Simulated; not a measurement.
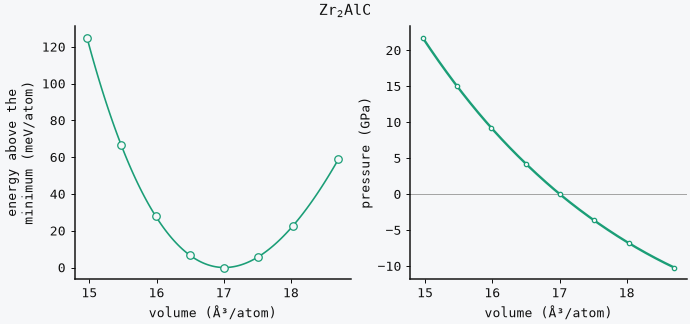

Computed with an electronic-structure code: third-order Birch-Murnaghan fit to density functional energies at scaled volumes of the given relaxed cell, shape and atoms relaxed at each volume (as far as symmetry leaves them free); energies count from the fitted minimum; plane waves with PAW datasets, Γ-centred k mesh. Level: PBEsol, no spin polarisation.

```
       setting     value
   wave cutoff    420 eV
        k mesh   12×12×4
   occupations  Gaussian
smearing width    0.1 eV
```

Cell as given: a = 3.290 Å, b = 3.290 Å, c = 14.516 Å, α = 90.00°, β = 90.00°, γ = 120.00°; 8 atoms.

Figure. Energy above the minimum and pressure against volume for Zr₂AlC, space group P6_3/mmc (No. 194).

A third-order Birch–Murnaghan fit gives V0 = 17.01 Å³/atom, B0 = 131 GPa and B′ = 4.1. The energy above the minimum is 124.8 meV/atom at volume 14.966 Å³/atom and 58.9 meV/atom at 18.707 Å³/atom; the lowest computed point is at volume 17.007 Å³/atom (0.0 meV/atom), and no other minimum shows. The pressure falls from 21.71 GPa at volume 14.966 Å³/atom to −10.20 GPa at 18.707 Å³/atom, and changes sign near 17.00 Å³/atom. The solid is metallic at every point.

Wall-clock times with 8 atoms in the input, where recorded: PBEsol fixed-volume relaxation (7 runs), 33 to 57 s each; PBEsol cell relaxation, 56 s. They ran on 2 threads of Arm Neoverse V1 or Arm Neoverse V2. The times give a sense of scale, and aren't a controlled comparison. The hosts were shared, and the program was a development build.
